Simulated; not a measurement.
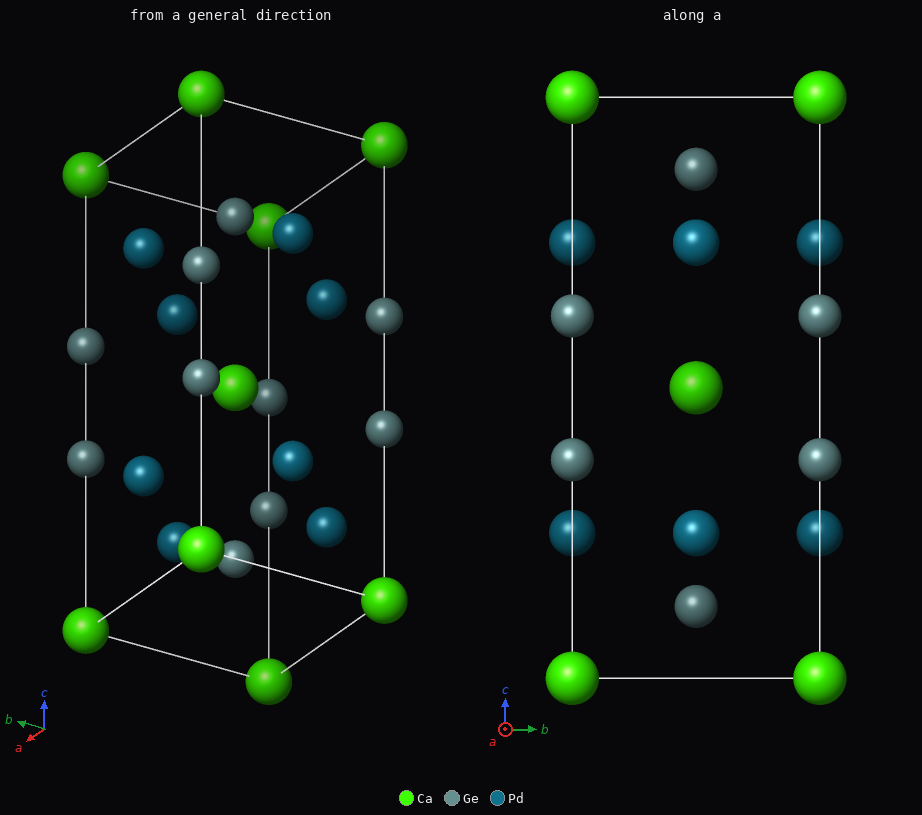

We look at a spheres-only model of the crystal from a general direction and along the a axis. The edges of the conventional unit cell are marked.

**Work out the formula from the picture.**

CaGe$_{2}$Pd$_{2}$. The cell holds 2 Ca, 4 Ge, 4 Pd, counting shared atoms by their share.

**Which of the Bravais lattices applies?**

Body-centred tetragonal.

**Determine the space group.**

I4/mmm (No. 139), with Ca on 2a, Ge on 4e and Pd on 4d.

**Name the structure type.**

ThCr₂Si₂ type.

The starting point was a structure listed in the Materials Project. Earlier steps of the study may have refined or changed the cell and positions. It went into a calculation with the program.

The PBE single point behind this (5 atoms in its input) needed 30 s of wall time on one thread (processor not recorded). The program was a development build.
